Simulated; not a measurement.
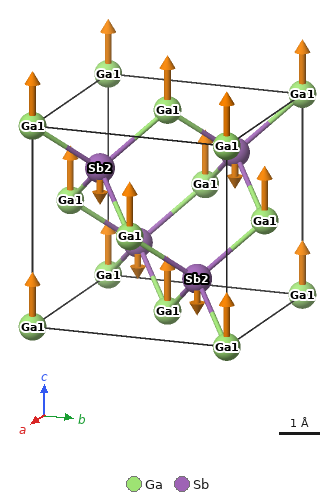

One vibrational mode of a crystal of GaSb relaxed at 50 GPa at the zone centre. The orange arrows give the relative displacements of the atoms. The picture is a ball-and-stick view of the conventional cell (4 times the calculation's cell), seen slightly off an axis. Lengths and directions refer to the drawn axes.

These are results of DFT LDA, scalar-relativistic, plane waves, PAW, not measurements. (plane-wave cutoff 420 eV; k-point mesh 14 × 14 × 14; occupations fermi dirac; smearing width 0.15 eV; target pressure 50 GPa; no spin polarisation)

The frequencies depend somewhat on the k-mesh and the smearing.

Question: What mode is this, and where does it lie in the spectrum?

Answer: This is the T₂ mode (triply degenerate; one member of the set is drawn) at 43.2 meV, the only optical level, infrared- and Raman-active by symmetry. The Ga sublattice moves against the Sb sublattice, along c; the kinetic energy is shared as Ga 64 %, Sb 36 %. In this calculation the crystal has no gap, so free carriers would screen its infrared response.

Cost: the LDA phonon run behind this took 25 s on one thread of AMD EPYC 9R45 (Zen 5), with a peak memory of 0.89 GiB. The command was `dft run input.yaml --threads 1 --pin off --max-ram 3072MiB --backend cpu --events-out ev --progress --plain --runs-dir out`. The host was shared with other jobs. The program was a development build.
